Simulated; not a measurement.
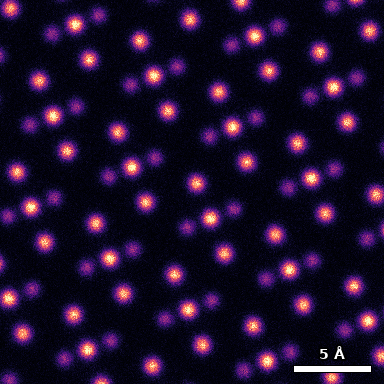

Z-contrast image of Rb2PdCl6 (Fm-3m, No. 225) along [110]. Simulated incoherent Z contrast: every atom adds Z^1.7 spread by a probe of 0.82 Å full width; channelling and multiple scattering are left out. The probe carries 15 % of its weight in a tail 2.5 times as wide. Shot noise was added. Structure used: the geometry relaxed with DFT, PAW plane waves, pbe.

Question: Describe what the image shows.

Answer: The columns repeat on a centred rectangular net of 7.21 × 10.20 Å (plane group c2mm). The brightest columns hold 1 Pd per repeat; in falling brightness follow 1 Rb + 1 Cl (about 85 %), 2 Cl (about 35 %). Brightness is counted from the darkest point of the image. The closest visible columns (Pd and Cl) are 1.66 Å apart in projection. Along the beam the structure repeats every 7.21 Å (by the cell; the image doesn't show it).

```tsv
column	atoms along the beam per repeat	peak brightness
Pd	1 Pd	100 %
Rb + Cl	1 Rb, 1 Cl	85 %
Cl	2 Cl	35 %
```

Time and hardware: the run behind this (9 atoms in its input) took 76 s of wall time on 2 threads (processor not recorded). Launch command: `dft run input.yaml --threads 2 --pin off --max-ram 2560MiB --backend cpu --events-out ev --progress --plain --runs-dir out`. The program was a development build.
